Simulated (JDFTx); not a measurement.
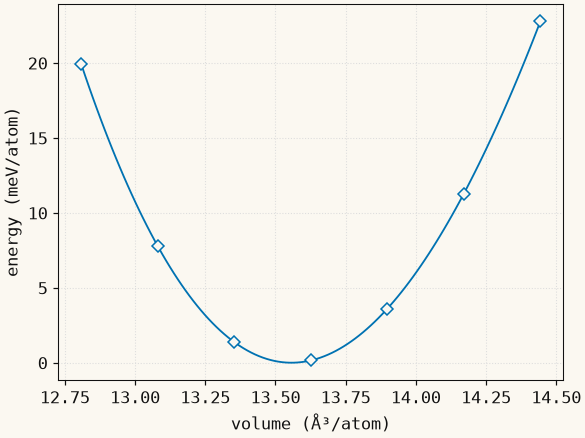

The picture above shows the energy against volume for BAs, space group F-43m (No. 216).

Structure:
```cif
data_structure
_symmetry_space_group_name_H-M 'P 1'
_symmetry_Int_Tables_number 1
_cell_length_a 3.3778
_cell_length_b 3.3778
_cell_length_c 3.3778
_cell_angle_alpha 60.000
_cell_angle_beta 60.000
_cell_angle_gamma 60.000
_cell_volume 27.25
loop_
_atom_site_label
_atom_site_type_symbol
_atom_site_fract_x
_atom_site_fract_y
_atom_site_fract_z
_atom_site_occupancy
As1 As 0.75000 0.75000 0.75000 1
B1 B 0.00000 0.00000 0.00000 1
```

Calculation (JDFTx 1.7.0 (patched build)): plane-wave DFT, no spin polarisation; energies at scaled volumes of the given cell, shape and fractions fixed, counted from the fit's minimum, third-order Birch-Murnaghan fit. Level: PBEsol.

- k mesh: 10×10×10
- occupations: Fermi–Dirac
- smearing width: 0.05 eV
- potentials: PseudoDojo SR PBEsol 0.4.1 standard
- wave cutoff: 1143 eV
- density cutoff: 9143 eV

This calculation gives: equilibrium volume 13.56 Å³/atom and bulk modulus 140 GPa.

Now B is replaced by In on all its sites, which gives InAs in the same structure. The second calculation uses k mesh 8×8×8. What happens?

The equilibrium volume rises from 13.56 to 28.25 Å³/atom (+108 %) and the bulk modulus falls from 140 to 56 GPa (−60 %).

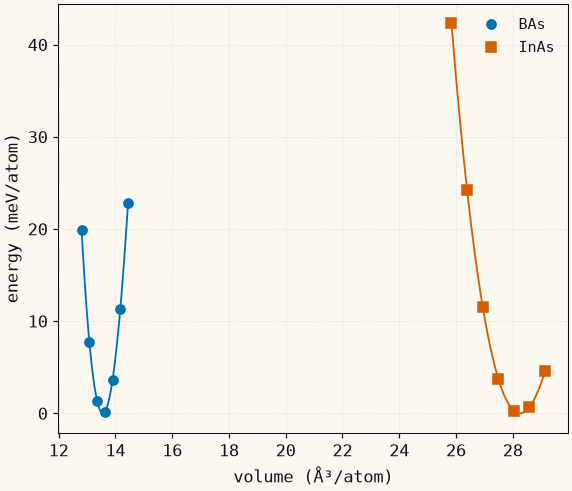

The two results together.

V0 and the bulk modulus come from third-order Birch–Murnaghan fits.
